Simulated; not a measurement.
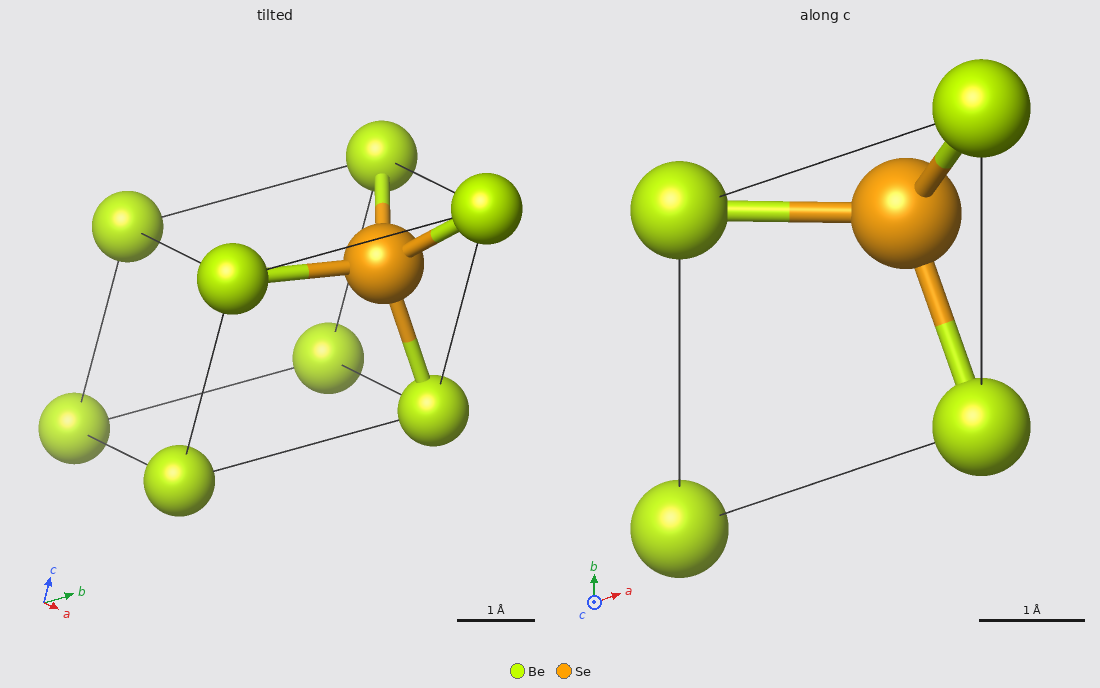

An orthographic ball-and-stick view of the structure, slightly off an axis and along the c axis. The lines enclose the simulation cell; boundary atoms appear with their images.

The input:
```yaml
crystal:
  lattice:
    - [0.0, 2.5115766, 2.4735516]
    - [2.5115766, 0.0, 2.4735516]
    - [2.5115766, 2.5115766, 0.0]
  atoms:
    - { symbol: Be, position: [0.0, 0.0, 0.0] }
    - { symbol: Se, position: [0.75, 0.75, 0.75] }
basis:
  ecutwfc: 420
kpoints:
  mp_grid: { grid: [8, 8, 8] }
hamiltonian:
  xc: pbe
scf:
  occupations: { method: gaussian, width: 0.02 }
output:
  forces: true
  stress: true
  eigenvalues: true
  populations: true
  write_density: true
  write_potential: true
  elf: true
  volumetric_format: npy
```
Run as:
```sh
dft run input.yaml --threads 1 --pin off --max-ram 1331MiB --backend cpu --events-out ev --progress --plain --runs-dir out
```

Level of theory and settings: unnamed code, DFT PBE, scalar-relativistic, plane waves, PAW, a kinetic-energy cutoff of 420 eV, k-grid 8×8×8, Gaussian smearing of 0.02 eV, no spin polarisation.

> How large a gap does the method give, if there is one?

A semiconductor at this level, with a gap of 2.29 eV on the k-mesh (the true edges may lie between mesh points, so the gap can be somewhat smaller).

> State the hydrostatic pressure.

The computed pressure is 9.8 GPa (compressed: it would expand). The stress isn't hydrostatic: its largest component is 10.6 GPa in size.

The structure comes from a structure as deposited in the Crystallography Open Database. The cell was then strained or its atoms displaced on purpose. An electronic-structure calculation with the program was run on it.

At this level of theory the cell isn't at rest (compressed, at 10 GPa), so its distances can differ from those at equilibrium, the more so the softer the solid.

Time and hardware: the PBE single point behind this (2 atoms in its input) took 9.4 s (wall time) on one thread (processor not recorded). The program was a development build.
